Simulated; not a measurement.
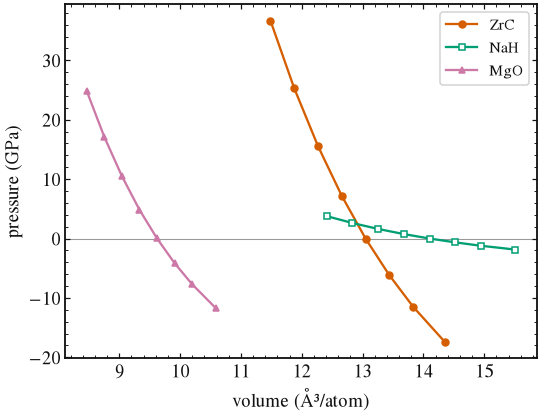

Plotted: pressure against volume, with one curve for each compound, for MgO, NaH and ZrC (all in space group Fm-3m (No. 225)).

How it was computed, with an electronic-structure code: third-order Birch-Murnaghan fit to density functional energies at scaled volumes of the given relaxed cell, shape and atoms relaxed at each volume (as far as symmetry leaves them free); energies count from the fitted minimum; plane waves with PAW datasets, Γ-centred k mesh. Level: PBE, no spin polarisation.

wave cutoff 420 eV; occupations Gaussian.

Settings that differ: ZrC: k mesh 16×16×16, smearing width 0.1 eV; NaH: k mesh 8×8×8, smearing width 0.02 eV; MgO: k mesh 10×10×10, smearing width 0.02 eV.

**Order the curves by fitted equilibrium volume, smallest first.**

MgO 9.62, ZrC 13.05, NaH 14.10 Å³/atom.

**Order the curves by fitted bulk modulus, smallest first.**

NaH 23, MgO 149, ZrC 222 GPa.

The computed values:

ZrC:
| volume (Å³/atom) | pressure (GPa) |
| --- | --- |
| 11.485 | 36.70 |
| 11.876 | 25.31 |
| 12.268 | 15.54 |
| 12.659 | 7.17 |
| 13.051 | −0.03 |
| 13.442 | −6.20 |
| 13.834 | −11.51 |
| 14.356 | −17.44 |

NaH:
| volume (Å³/atom) | pressure (GPa) |
| --- | --- |
| 12.411 | 3.77 |
| 12.834 | 2.61 |
| 13.257 | 1.61 |
| 13.680 | 0.75 |
| 14.103 | 0.00 |
| 14.526 | −0.65 |
| 14.949 | −1.22 |
| 15.513 | −1.86 |

MgO:
| volume (Å³/atom) | pressure (GPa) |
| --- | --- |
| 8.466 | 24.81 |
| 8.755 | 17.08 |
| 9.044 | 10.49 |
| 9.332 | 4.84 |
| 9.621 | 0.01 |
| 9.909 | −4.14 |
| 10.198 | −7.70 |
| 10.583 | −11.68 |

Wall time of the runs with 2 atoms in the input, where recorded: PBE single point (21 runs), 0.45 to 4.1 s each on one thread; PBE cell relaxation (3 runs), 0.88 to 21 s each on 1 to 4 threads. They ran on various AMD EPYC and Intel Xeon processors. Launch command of the longest: `dft run input.yaml --threads 1 --pin off --max-ram 2560MiB --backend cpu --events-out ev --progress --plain --runs-dir out`. Each time covers all that its run computed. The hosts were shared with other jobs. The program was a development build.
